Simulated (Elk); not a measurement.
# Energy of CdSe along an even scaling of the cell

System: CdSe (Fm-3m, 2 atoms in the cell).
Method: Kohn-Sham DFT of a periodic cell, PBEsol, APW+lo converged, no spin polarisation (Elk 11.2.3 (patched build)).

The 7 runs differ only in the geometry, by an even scaling of the cell at fixed fractional positions. The structure derives from a Materials Project entry.

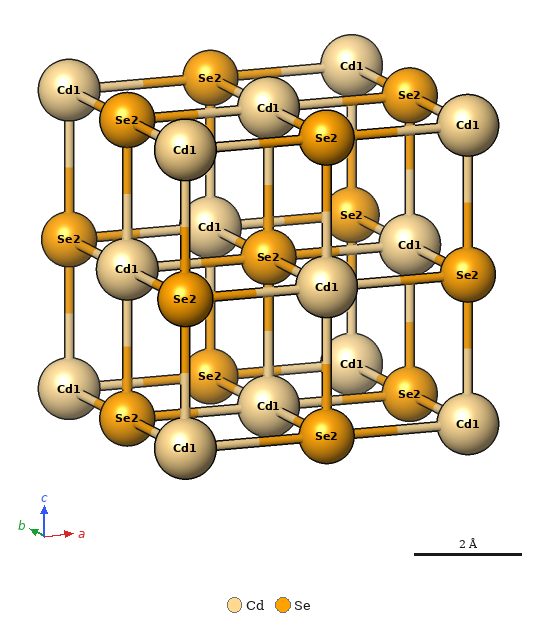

Figure 1. The structure of run 4 (ball-and-stick view of the cell 4 times as large as that of the calculation, set on its symmetry axes, seen slightly off an axis; atoms are numbered from 1 in the order of the input). An atom can appear more than once, as a periodic image.

## Input of run 4
```
tasks
  0

xctype
  22

rgkmax
  10.0

gmaxvr
  20.0

lmaxapw
  10

lmaxo
  8

nrmtscf
  1.5

nxlo
  2

lorbcnd
  .true.

nempty
  8

epspot
  1e-06

epsengy
  1e-05

maxscl
  120

stype
  3

swidth
  0.001837466

tforce
  .true.

sppath
  './'

avec
  0.00000000000 5.43099351368 5.43099351368
  5.43099351368 0.00000000000 5.43099351368
  5.43099351368 5.43099351368 0.00000000000

atoms
  2
  'Cd.in'
  1
  0.0000000000 0.0000000000 0.0000000000   0.000 0.000 0.000
  'Se.in'
  1
  0.5000000000 0.5000000000 0.5000000000   0.000 0.000 0.000

ngridk
  8 8 8
```

Command:
```bash
OMP_NUM_THREADS=2 elk
```

Lattice vectors (Å) and fractional positions of run 4:
```
   0.000000    2.873958    2.873958
   2.873958    0.000000    2.873958
   2.873958    2.873958    0.000000
Cd  0.000000  0.000000  0.000000
Se  0.500000  0.500000  0.500000
```

Run 6 has the same physical settings and fractional positions; its lattice vectors (Å) are:
```
   0.000000    2.911778    2.911778
   2.911778    0.000000    2.911778
   2.911778    2.911778    0.000000
```

## Results, with one run withheld

| run | volume per atom (Å³) | free energy per atom, from the lowest run given (meV) |
| --- | --- | --- |
| 1 | 22.314 | 0.00 |
| 2 | 22.788 | 2.43 |
| 3 | 23.263 | 8.73 |
| 4 | 23.738 | 18.47 |
| 5 | 24.213 | 31.33 |
| 6 | 24.687 | ? |
| 7 | 25.162 | 64.84 |

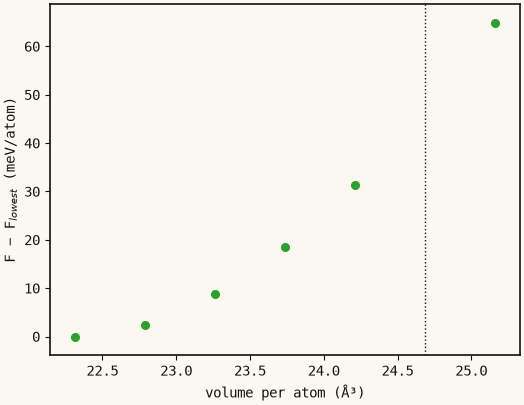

Figure 2. Free energy per atom of the runs given; the dotted line marks run 6.

Estimate the energy of run 6 from the others.

A cubic polynomial in V^(−2/3) (the Birch–Murnaghan form), fitted to the 6 runs given, misses them by at most 0.02 meV per atom. With x = V^(−2/3) − 0.12172 Å⁻², it reads F = 14.197 − 6169.8 x + 6.6369e+05 x² + 1.3419e+06 x³ (meV per atom). At run 6 it gives 46.85 meV per atom, and the run itself gives 46.88. The fit has no minimum inside this range.

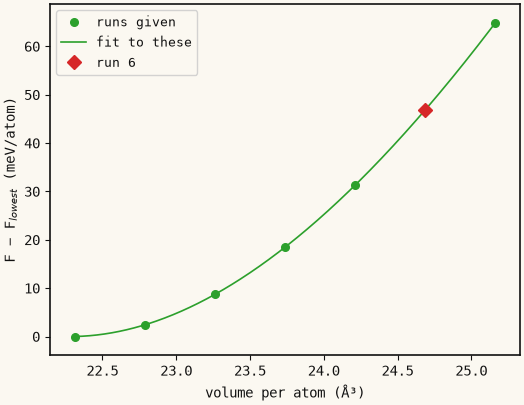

Figure 3. The fit and the withheld run.

## End of the output (run 6)
```
[...]
 core                        :    48.00000000
 valence                     :    34.00000000
 interstitial                :    3.098813539
 muffin-tins (core leakage)
  species : 1 (Cd)
   atom 1                    :    46.46960569     (  0.2416264576E-03)
  species : 2 (Se)
   atom 1                    :    32.43158077     (  0.5734542613E-04)
 total in muffin-tins        :    78.90118646
 total calculated charge     :    81.99967204
 total charge                :    82.00000000
 error                       :   0.3279584911E-03

┌──────────────────────────────┐
│ Self-consistent loop stopped │
└──────────────────────────────┘

Warning : core states of species 1 leak from the muffin-tin :   0.2416264576E-03

Wrote STATE.OUT

Warning : forces can be off the total's slope at a low rgkmax or by a GGA

Forces :
 species :    1 (Cd)
  atom :    1
   Hellmann-Feynman          :    -0.00000000   -0.00000000   -0.00000000
   IBS                       :     0.00000000    0.00000000    0.00000000
   total force               :    -0.00000000   -0.00000000   -0.00000000
   total magnitude           :     0.00000000
 species :    2 (Se)
  atom :    1
   Hellmann-Feynman          :    -0.00000000    0.00000000    0.00000000
   IBS                       :     0.00000000   -0.00000000    0.00000000
   total force               :     0.00000000    0.00000000    0.00000000
   total magnitude           :     0.00000000
```

The program warns: core states of species 1 leak from the muffin-tin; forces can be off the total's slope: 2 to 8 per cent in diamond at rgkmax 7 and under, 4e-4 Ha/bohr in iron by PBE: check them with a larger rgkmax.

Run times: 7 timed runs behind this (PBEsol equation of state; inputs of 2 atoms) took 32 to 35 s of wall time each (median 34 s), on 2 threads of Arm Neoverse V2. The hosts were shared, so the times are rough.
